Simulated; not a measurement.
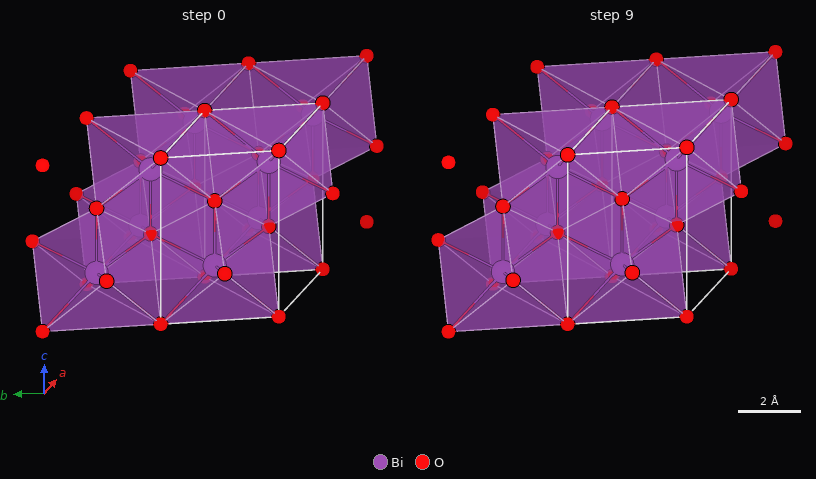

The structure of crystalline Bi₂O₃ (set up in P-3m1) before (left) and after (right) a relaxation, at one scale.

A polyhedral model of the cell of the calculation, repeated 2 × 2 × 1 with one cell outlined, seen from a free direction.

Method: DFT PBE, scalar-relativistic, plane waves, PAW; settings changed.

Input file:
```yaml
crystal:
  lattice:
    - [3.8535231672, 0.0, 0.0]
    - [-1.9267615836, 3.3372489569, 0.0]
    - [0.0, 0.0, 5.9272598622]
  atoms:
    - { symbol: Bi, position: [0.66666667, 0.33333333, 0.75648235] }
    - { symbol: Bi, position: [0.33333333, 0.66666667, 0.24351765] }
    - { symbol: O, position: [0.66666667, 0.33333333, 0.36848129] }
    - { symbol: O, position: [0.33333333, 0.66666667, 0.63151871] }
    - { symbol: O, position: [0.0, 0.0, 0.0] }
basis:
  ecutwfc: 420
kpoints:
  mp_grid: { grid: [12, 12, 6] }
hamiltonian:
  xc: pbe
scf:
  occupations: { method: gaussian, width: 0.02 }
  lower_state_search: light
output:
  forces: true
  eigenvalues: true
  stress: true
relax:
  adjacent_minimum: "off"
  f_tol: 0.005
  max_steps: 80
  cell: { stress_tol: 0.05 }
```

Command:
```bash
dft run input.yaml --threads 4 --pin off --max-ram 9216MiB --backend cpu --events-out ev --progress --plain --runs-dir out
```

Describe what moved and what it gained.

Answer. The largest moves relative to the cell, 0.007 Å, are those of Bi1 and Bi2. Bi2 goes along +c. Largest moves by element: Bi 0.007 Å, O 0.001 Å. The volume changes by +3.6 %, with a = b 3.854 → 3.887 Å (+0.9 %), c 5.927 → 6.039 Å (+1.9 %). Among the contacts that change: Bi1–O3 2.300 → 2.335 Å, Bi1–O5 2.652 → 2.687 Å, Bi1–O4 2.345 → 2.365 Å. The space group stays P-3m1 (No. 164). After 6 accepted moves (9 points after the start) the energy has fallen by 7.6 meV per atom. The largest force component goes from 0.18 to 0.00037 eV/Å. The pressure goes from 4.66 to 0.01 GPa. The line search rejected the trial step at point 1 of the run. At 2 points the geometry stayed and the basis and grid were re-selected for the new cell (energy shift of 1.9 meV per atom at most each time). Cost: 34 s on 4 threads of Arm Neoverse V1 (shared host), peak memory 0.52 GiB.
